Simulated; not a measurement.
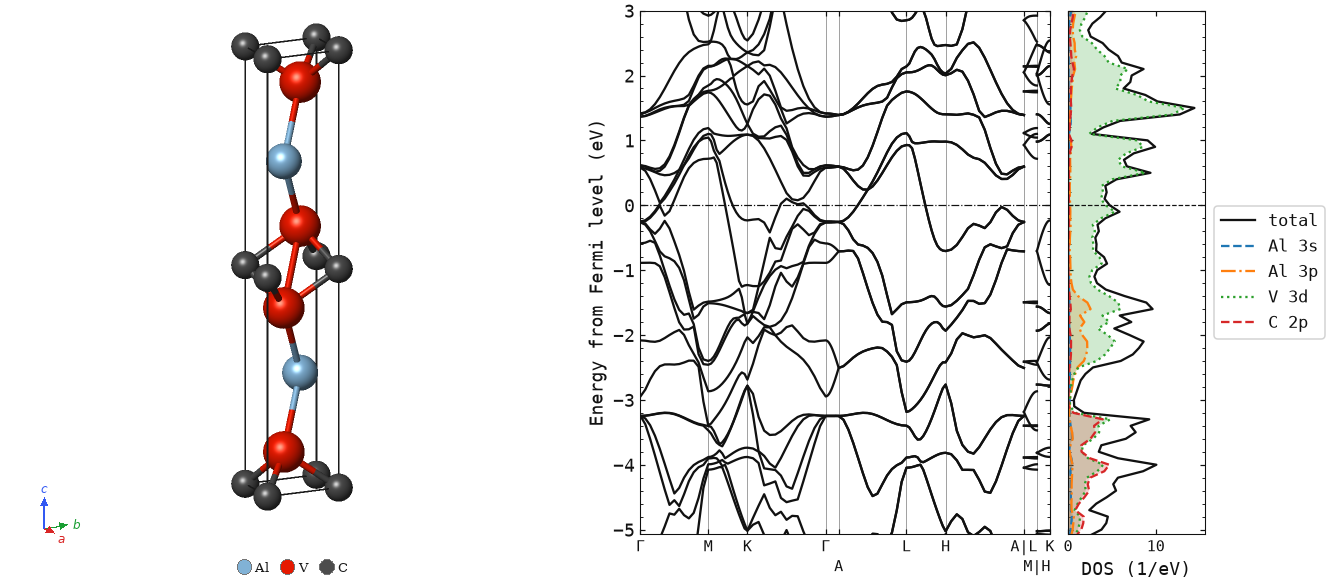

Band structure and density of states, beside the structure. Energies are counted from the Fermi level. The partial curves are projected on Löwdin-orthogonalised atomic shells.

The input:

```
crystal:
  lattice:
    - [2.9046911473, 2.9e-09, 0.0]
    - [-1.4523455762, 2.5155363223, 0.0]
    - [0.0, 0.0, 13.1295779056]
  atoms:
    - { symbol: Al, position: [0.3333333333, 0.6666666667, 0.25] }
    - { symbol: Al, position: [0.6666666667, 0.3333333333, 0.75] }
    - { symbol: V, position: [0.3333333333, 0.6666666667, 0.5853769235] }
    - { symbol: V, position: [0.6666666667, 0.3333333333, 0.4146230765] }
    - { symbol: V, position: [0.6666666667, 0.3333333333, 0.0853769235] }
    - { symbol: V, position: [0.3333333333, 0.6666666667, 0.9146230765] }
    - { symbol: C, position: [0.0, 0.0, 0.0] }
    - { symbol: C, position: [0.0, 0.0, 0.5] }
basis:
  ecutwfc: 420
kpoints:
  mp_grid: { grid: [12, 12, 4] }
  band_path:
    path:
      - [[0.0, 0.0, 0.0], [0.5, 0.0, 0.0], [0.33333333, 0.33333333, 0.0], [0.0, 0.0, 0.0], [0.0, 0.0, 0.5], [0.5, 0.0, 0.5], [0.33333333, 0.33333333, 0.5], [0.0, 0.0, 0.5]]
      - [[0.5, 0.0, 0.5], [0.5, 0.0, 0.0]]
      - [[0.33333333, 0.33333333, 0.5], [0.33333333, 0.33333333, 0.0]]
    npoints: 14
hamiltonian:
  xc: pbe
scf:
  occupations: { method: gaussian, width: 0.1 }
  n_extra_bands: 20
output:
  forces: true
  stress: true
  eigenvalues: true
  populations: true
  dos: { projected: true, de: 0.02, nscf_kmesh: { grid: [15, 15, 5] } }
  bader: true
  write_density: true
  write_potential: true
  elf: true
  volumetric_format: npy
```

Run as:
```bash
dft run input.yaml --threads 1 --pin off --max-ram 2560MiB --backend cpu --events-out ev --progress --plain --runs-dir out
```

Does this material conduct, going by its bands?

A metal: 2 bands cross the Fermi level along this path.

What carries the states at the Fermi level?

By projected weight, the states within 0.3 eV of the Fermi level are V 3d almost alone.

The run has no spin polarisation, so a magnetic state may lie lower.

Timing: the PBE single point behind this (8 atoms in its input) took 1.9 min of wall time on one thread of AMD EPYC 7R43 (Zen 3), with a peak memory of 0.68 GiB. The host was shared with other jobs. The program was a development build.
